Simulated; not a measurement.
Y2C: several calculations on one system

### One mode

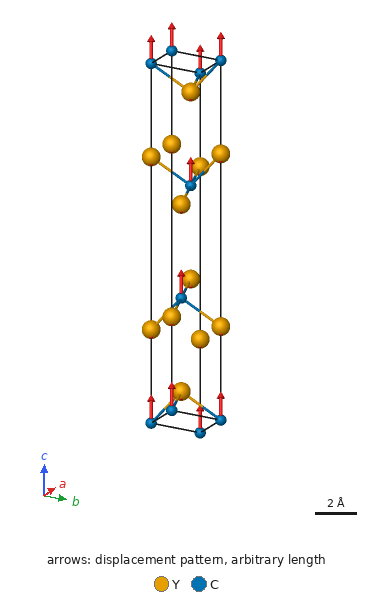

One vibrational mode of solid Y₂C at the zone centre. Displacements are drawn as red arrows; their common scale and sign are arbitrary. A ball-and-stick model of the conventional cell (3 times the calculation's cell), seen from a free direction. Lengths and directions refer to the drawn axes.

The calculation used DFT LDA, scalar-relativistic, plane waves, PAW. Set-up: plane-wave cutoff 420 eV; k-point mesh 12 × 12 × 12; occupations fermi dirac; smearing width 0.15 eV; no spin polarisation.

The frequencies depend somewhat on the k-mesh and the smearing.

Q: What mode is this, and where does it lie in the spectrum?

A: This is the A₂u mode at 412 cm⁻¹, the highest optical level, infrared-active by symmetry. The C sublattice moves against the Y sublattice, along c; the kinetic energy is shared as C 94 %, Y 6 %. In this calculation the crystal has no gap, so free carriers would screen its infrared response.

### One mode

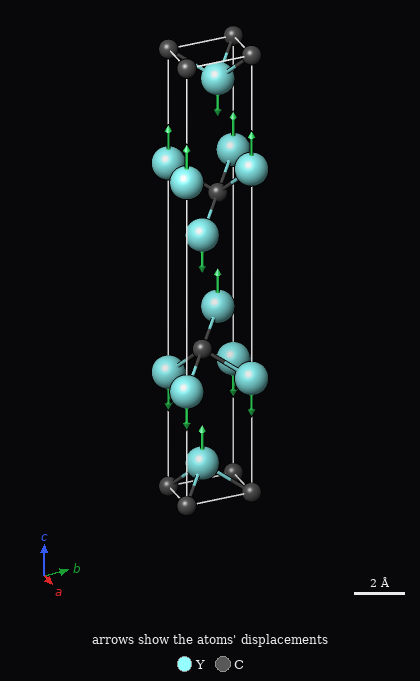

One vibrational mode of crystalline Y2C at 1.02 times its rest volume at the zone centre. The green arrows give the relative displacements of the atoms. A ball-and-stick model of the conventional cell (3 times the calculation's cell), seen slightly off an axis. Lengths and directions refer to the drawn axes.

Computed with an electronic-structure code, DFT LDA, scalar-relativistic, plane waves, PAW. (plane-wave cutoff 420 eV; k-point mesh 12 × 12 × 12; occupations fermi dirac; smearing width 0.15 eV; no spin polarisation)

The frequencies depend somewhat on the k-mesh and the smearing.

Q: Describe the mode and give its frequency.

A: This is the A₁g mode at 27.9 meV, optical level 2 of 4, counted from below, Raman-active by symmetry. The C atoms stay at rest; all motion is along c; atoms of one kind move against one another, with no net shift of their sublattice.

### Softest mode

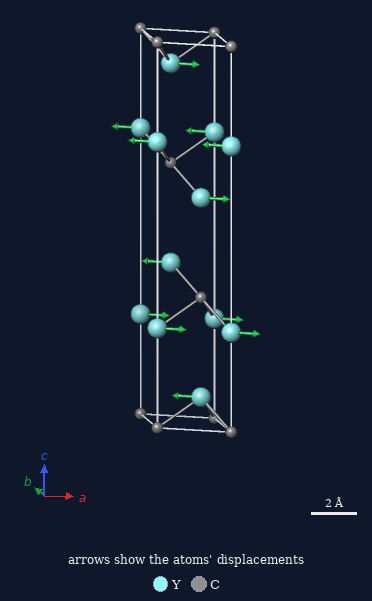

The lowest optical mode of solid Y2C relaxed at 3 GPa, space group R-3m (No. 166), at the zone centre. The green arrows give the relative displacements of the atoms. The picture is a ball-and-stick view of the conventional cell (3 times the calculation's cell), seen slightly off an axis. Lengths and directions refer to the drawn axes.

Level of theory: DFT LDA, scalar-relativistic, plane waves, PAW.

Input
```yaml
crystal:
  lattice:
    - [1.7456223678, 1.0078355439, 5.8947936021]
    - [-1.7456223678, 1.0078355439, 5.8947936021]
    - [0.0, -2.0156710879, 5.8947936021]
  atoms:
    - { symbol: "Y", position: [0.2585029995, 0.2585029995, 0.2585029995] }
    - { symbol: "Y", position: [0.7414970005, 0.7414970005, 0.7414970005] }
    - { symbol: C, position: [0.0, 0.0, 0.0] }
basis:
  ecutwfc: 420
kpoints:
  mp_grid: { grid: [12, 12, 12] }
hamiltonian:
  xc: lda
scf:
  occupations: { method: fermi_dirac, width: 0.15 }
output:
  eigenvalues: true
phonons:
  method: dfpt
  eigenvectors: true
```

Run as
```bash
dft run input.yaml --threads 1 --pin off --max-ram 3072MiB --backend cpu --events-out ev --progress --plain --runs-dir out
```

The frequencies depend somewhat on the k-mesh and the smearing.

> Is the structure stable against all modes at this point?

Yes: this softest mode has a real frequency, and so have all others here. That speaks for this wave vector alone: the rest of the zone isn't judged here. This is the E_g mode (doubly degenerate; one member of the set is drawn) at 4.31 THz, the lowest optical level, Raman-active by symmetry. The C atoms stay at rest; atoms of one kind move against one another, with no net shift of their sublattice.

### Softest mode

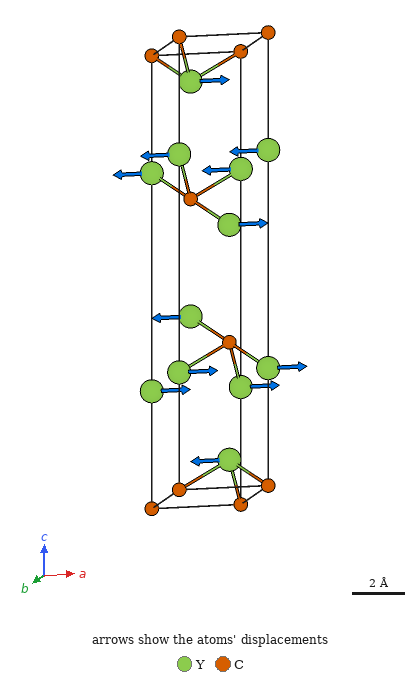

The lowest optical mode of solid Y₂C at 0.98 times its rest volume, space group R-3m (No. 166), at the zone centre. Displacements are drawn as blue arrows; their common scale and sign are arbitrary. A ball-and-stick model of the conventional cell (3 times the calculation's cell), seen from a free direction. Lengths and directions refer to the drawn axes.

Method: DFT LDA, scalar-relativistic, plane waves, PAW. Settings: plane-wave cutoff 420 eV; k-point mesh 12 × 12 × 12; occupations fermi dirac; smearing width 0.15 eV; no spin polarisation.

The frequencies depend somewhat on the k-mesh and the smearing.

Is the structure stable against all modes at this point?

Answer. Yes: this softest mode has a real frequency, and so have all others here. That speaks for this wave vector alone: the rest of the zone isn't judged here. This is the E_g mode (doubly degenerate; one member of the set is drawn) at 142 cm⁻¹, the lowest optical level, Raman-active by symmetry. The C atoms stay at rest; atoms of one kind move against one another, with no net shift of their sublattice.

Run times: 4 timed runs behind this (LDA phonon) needed 2.4 to 7.4 min of wall time each, on one thread of AMD EPYC 9R45 (Zen 5) or Arm Neoverse V1. The hosts were shared, and the program was a development build.
